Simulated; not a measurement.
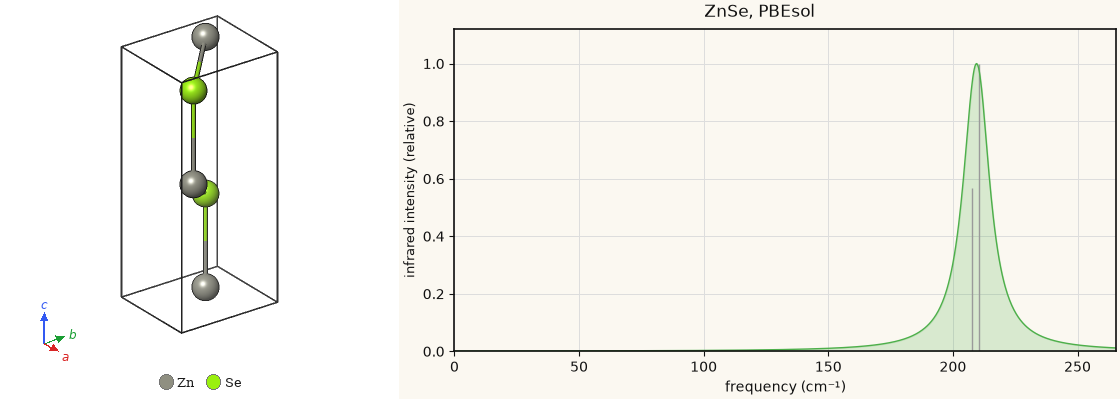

**Figure.** Infrared spectrum of the zone-centre phonons for ZnSe, space group P6_3mc (No. 186). Lines are broadened by Lorentzians of 12 cm⁻¹ full width; the spectrum is scaled to its strongest line. These are zero-field (TO) frequencies; inactive modes don't show. The conventional cell is drawn beside the plot.

The strongest infrared line is at 210.3 cm⁻¹, followed by 207.8 (57 % of it).

Calculation: perturbation theory at the zone centre of a relaxed insulator, optical modes (intensities summed over a level), dielectric tensors and Born charges, a negative frequency is imaginary, spin-unpolarised plane waves. Level: PBEsol.

```csv
setting,value
periodic directions,3
potentials,PAW
wave cutoff,420 eV
k mesh,6×6×4
```

Structure:
```yaml
crystal:
  lattice:
    - [3.97745, 0.00000, 0.00000]
    - [-1.98873, 3.44458, 0.00000]
    - [0.00000, 0.00000, 6.53100]
  atoms:
    - { symbol: Zn, position: [0.33333, 0.66667, 0.00551] }
    - { symbol: Zn, position: [0.66667, 0.33333, 0.50551] }
    - { symbol: Se, position: [0.33333, 0.66667, 0.37949] }
    - { symbol: Se, position: [0.66667, 0.33333, 0.87949] }
```

Limits of the calculation: response not fully shown to be converged on the k mesh.

Input file:
```
crystal:
  lattice:
    - [3.9774530998, 0.0, 0.0]
    - [-1.9887265499, 3.4445754268, 0.0]
    - [0.0, 0.0, 6.5309964117]
  atoms:
    - { symbol: Zn, position: [0.3333333333, 0.6666666667, 0.0055119062] }
    - { symbol: Zn, position: [0.6666666667, 0.3333333333, 0.5055119062] }
    - { symbol: Se, position: [0.3333333333, 0.6666666667, 0.3794880938] }
    - { symbol: Se, position: [0.6666666667, 0.3333333333, 0.8794880938] }
kpoints:
  mp_grid: { grid: [6, 6, 4] }
hamiltonian:
  xc: pbesol
scf:
  occupations: { method: fixed }
phonons:
  method: dfpt
  dielectric: true
  qpoints: [[0, 0, 0]]
  rigid_motions: translations
```

Command:
```bash
dft run input.yaml --threads 2 --pin off --max-ram 2211MiB --backend cpu --events-out ev --progress --plain --runs-dir out
```

Run time: the PBEsol phonon run behind this needed 4.3 min of wall time on 2 threads of Arm Neoverse N1. The host was shared, so the time is rough. The program was a development build.
